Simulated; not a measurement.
System: BAs, space group F-43m (No. 216).

Structure:
```
CELL_PARAMETERS angstrom
2.39192 -2.39192 0.00000
2.39192 0.00000 -2.39192
4.78383 4.78383 4.78383
ATOMIC_POSITIONS crystal
B 0.00000 0.00000 0.79170
B 0.33333 0.33333 0.45837
B 0.66667 0.66667 0.12503
As 0.66667 0.66667 0.87503
As 0.00000 0.00000 0.54170
As 0.33333 0.33333 0.20837
```

How it was computed, with an electronic-structure code: rigid slide of a crystal across a plane by tilting cell vector c, one fault a cell, unrelaxed, by plane-wave density functional theory with PAW datasets, free energies less that of the undisturbed cell; scalar-relativistic. Level: r2SCAN, no spin polarisation.

```
          setting                                       value
      wave cutoff                                      500 eV
           k mesh                                       9×9×4
      occupations                                    Gaussian
   smearing width                                     0.05 eV
          k shift                      (0, 0, 0) (mesh steps)
            start                                     relaxed
height of the cut               0 (fraction of cell vector c)
      slip vector  (1, 1) (multiples of cell vectors a and b)
```

Predict the fault energy and shear traction against slip. The slip takes the values 0.0000, 0.0833, 0.1667, 0.2500, 0.3333, 0.4167, 0.5000, 0.5833, 0.6667, 0.7500, 0.8333, 0.9167.

The highest fault energy among the points, a lower bound to the barrier to rigid slip along this vector, is 4660 mJ/m² at slip 0.333; a local minimum of 3130 mJ/m² at slip 0.583 lies on this line, which needn't make it a metastable fault. The shear traction goes from 0.00 GPa at slip 0.0000 to −17.81 GPa at 0.9167, not monotonically, with a high of 36.89 GPa at 0.1667 and a low of −28.46 GPa at 0.8333. The spacing at cut is 2.07 Å.

```csv
slip (fraction of the slip vector),fault energy (mJ/m²),shear traction (GPa)
0.0000,0.0,0.00
0.0833,483.3,20.09
0.1667,1917.6,36.89
0.2500,3749.1,33.63
0.3333,4662.3,-0.10
0.4167,4051.6,-18.30
0.5000,3329.7,-9.82
0.5833,3130.6,0.74
0.6667,3221.0,-0.40
0.7500,2833.1,-17.74
0.8333,1630.4,-28.46
0.9167,444.6,-17.81
```

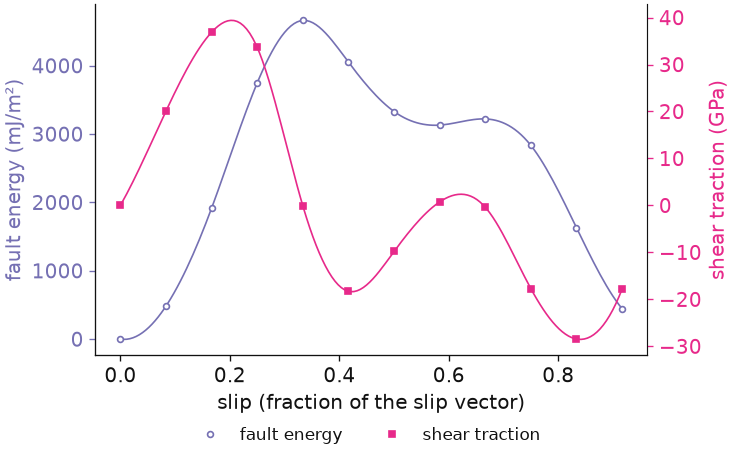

Keep in mind: gap closes along the scan on a mesh chosen for the insulator; odd k mesh can miss points on the zone edge.

Run times: 12 of the runs behind this (r2SCAN single point; inputs of 6 atoms) needed 9.7 to 39 s of wall time each (median 27 s), on 2 threads of Arm Neoverse V2. Launch command: `dft run input.yaml --threads 2 --pin off --max-ram 5120MiB --backend cpu --events-out ev --progress --plain --runs-dir out`. The hosts were shared, and the program was a development build.
